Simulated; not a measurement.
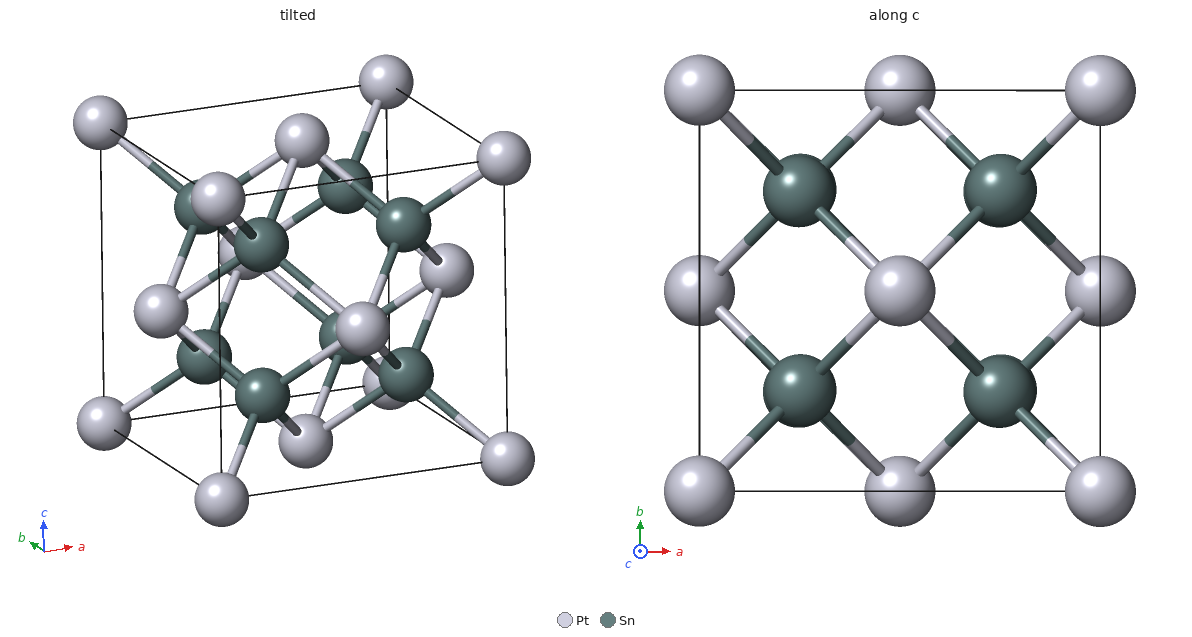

Ball-and-stick drawing of the structure, looking slightly off an axis and along the c axis. One drawn cell (a repeat of the simulation cell) is outlined, and atoms on its boundary appear in each equivalent place. Cell: a = 6.480 Å, b = 6.480 Å, c = 6.487 Å, α = 88.18°, β = 88.18°, γ = 90.00°.

What can be read from this drawing?

Its composition is Sn2Pt. Strictly the space group is C2/m (No. 12, within 0.01 Å). It is a distorted form of a face-centred cubic structure, space group Fm-3m (No. 225) within 0.45 Å: fluorite (CaF₂ type). Cell content: 8 Sn, 4 Pt, that is 4 formula units. Pt is surrounded by eight Sn in a cubic arrangement at about 2.8 to 2.9 Å. Sn bonds to four Pt in a tetrahedral arrangement at about 2.8 to 2.9 Å. The bonds build a three-dimensional framework.

Starting structure: a structure based on an entry of the Crystallography Open Database. Later steps of the study changed the cell or its atoms. It was set up as input for a calculation with the program.

Cost: the r2SCAN relaxation behind this (6 atoms in its input) was stopped at its time limit after 6.8 min of wall time on one thread of Arm Neoverse V2, with a peak memory of 1.2 GiB. The host was shared with other jobs. The program was a development build.
